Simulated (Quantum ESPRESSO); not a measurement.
**Run report: CuPd, relaxation of cell and atoms**

CuPd (R-3m, 2 atoms in the cell), computed with Kohn-Sham DFT of a periodic cell, PBEsol with D3(BJ), GBRV 1.5 PBEsol, no spin polarisation (Quantum ESPRESSO 7.5).

The structure derives from a Materials Project entry.

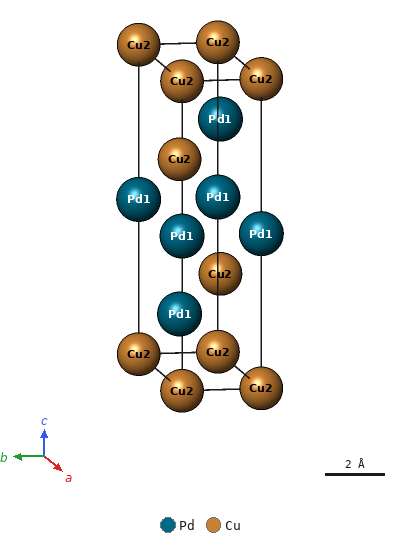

Fig. 1: The structure as given in the input (spheres-only view of the cell 3 times as large as that of the calculation, set on its symmetry axes, seen at an oblique angle; atoms are numbered from 1 in the order of the input). An atom can appear more than once, as a periodic image.

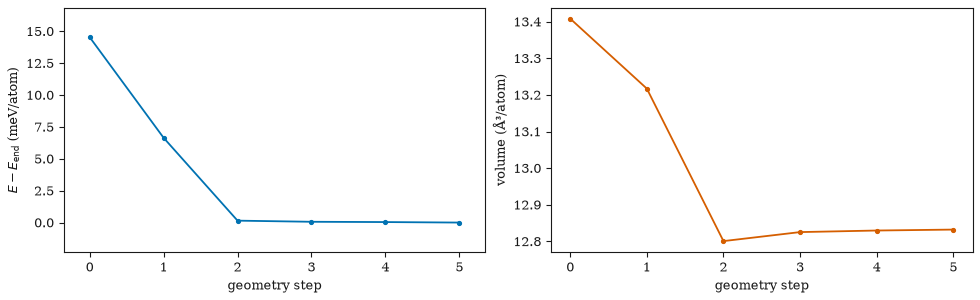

Fig. 2: Progress of the relaxation, step by step (steps are counted from 0).

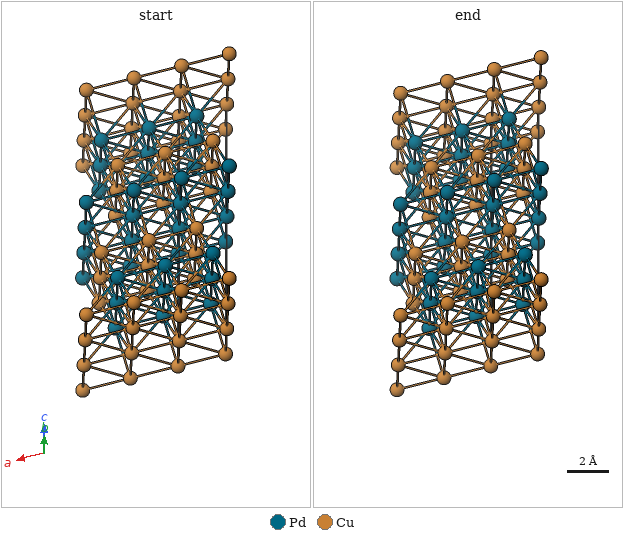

Fig. 3: Before (left) and after (right) the relaxation, at one scale (ball-and-stick view of the cell 3 times as large as that of the calculation, set on its symmetry axes, repeated 3 × 3 × 1, seen at an oblique angle). The energy falls by 14.5 meV per atom in 5 geometry steps. All forces vanish by symmetry, so only the cell relaxes. No atom moves by more than 0.005 Å relative to the cell. The volume changes by −4.3 %, with a = b 2.709 → 2.665 Å (−1.6 %), c 12.657 → 12.515 Å (−1.1 %). Distances before and after: Cu2–Cu2 2.709 → 2.665 Å, Pd1–Pd1 2.709 → 2.665 Å, Pd1–Cu2 2.626 → 2.592 Å. The space group stays R-3m (No. 166). (Atoms are counted from 1 in the order of the input.)

These pictures come from the run below.

Input:
```python
import numpy as np
from ase.calculators.espresso import Espresso, EspressoProfile
from ase.io import read

atoms = read('CuPd.xyz')

input_data = {
    'control': {'calculation': 'scf', 'prefix': 'pwscf', 'outdir': './tmp', 'tprnfor': True, 'tstress': True, 'disk_io': 'low'},
    'system': {'ecutwfc': 56.0, 'ecutrho': 448.0, 'nbnd': 25, 'occupations': 'smearing', 'smearing': 'fd', 'degauss': 0.00367493, 'vdw_corr': 'grimme-d3', 'dftd3_version': 4},
    'electrons': {'conv_thr': 4e-10, 'electron_maxstep': 120, 'mixing_beta': 0.5},
}
pseudopotentials = {'Pd': 'pd_pbesol_v1.4.uspp.F.UPF', 'Cu': 'cu_pbesol_v1.2.uspp.F.UPF'}
profile = EspressoProfile(command='mpirun -n 2 pw.x -nk 2', pseudo_dir='pseudo')
dft = Espresso(profile=profile, input_data=input_data, pseudopotentials=pseudopotentials, kpts=(8, 8, 8), koffset=(0, 0, 0))
atoms.calc = dft

from ase.optimize import LBFGS
from ase.filters import FrechetCellFilter
done = LBFGS(FrechetCellFilter(atoms), trajectory='opt.traj').run(fmax=0.02, steps=30)
print('converged', done)
print('cell (A)', np.round(atoms.cell.cellpar(), 5))
print(f'energy {atoms.get_potential_energy():.8f} eV')
print('forces (eV/A)')
print(np.round(atoms.get_forces(), 6))
print('stress (eV/A^3, Voigt)')
print(np.round(atoms.get_stress(), 8))
print(f'Fermi level {dft.get_fermi_level():.4f} eV')
```

File CuPd.xyz:
```
2
Lattice="1.3545766024 0.7820651660 4.2189548006 -1.3545766024 0.7820651660 4.2189548006 0.0000000000 -1.5641303321 4.2189548006" Properties=species:S:1:pos:R:3 pbc="T T T"
Pd     0.0000000000     -0.0000000001      6.3284322009
Cu     0.0000000000      0.0000000000      0.0000000000
```

Launched with:
```bash
OMP_NUM_THREADS=1 python run.py
```

Log:
```
Step          Energy          fmax
LBFGS:    0    -8193.831709        0.685680
LBFGS:    1    -8193.847489        0.480371
LBFGS:    2    -8193.860481        0.072446
LBFGS:    3    -8193.860658        0.036587
LBFGS:    4    -8193.860703        0.024914
LBFGS:    5    -8193.860780        0.012666
converged True
cell (A) [ 4.44638  4.44638  4.44638 34.88124 34.88124 34.88124]
energy -8193.86078032 eV
forces (eV/A)
[[ 0.  0.  0.]
 [ 0. -0. -0.]]
stress (eV/A^3, Voigt)
[ 0.00098702  0.00098702  0.00030024  0.         -0.         -0.        ]
Fermi level 17.9639 eV
```

Key numbers:

| quantity | value |
| --- | --- |
| outcome | converged |
| space group (tolerance 0.01 Å) | R-3m (166) |
| electrons treated | 35 |
| free energy | −8193.8615 eV |
| Fermi energy | 17.964 eV |
| gap on the k-point mesh | none (metallic) |
| pressure | −0.12 GPa |
| final volume | 25.66 Å³ |
| largest force (length of the vector) at the end | under 0.001 eV/Å |
| final cell | a = 4.446 Å, b = 4.446 Å, c = 4.446 Å, α = 34.88°, β = 34.88°, γ = 34.88° |
| hardware | 2 threads of AMD EPYC (Zen 5), 32 GiB of memory available, shared host |
| wall time | 2.2 min (CPU time 4.3 min) |
| peak memory | 0.28 GiB |

Remarks:

Further notes kept with the run: negative rho. Points of doubt noted for this run: coarse mesh.
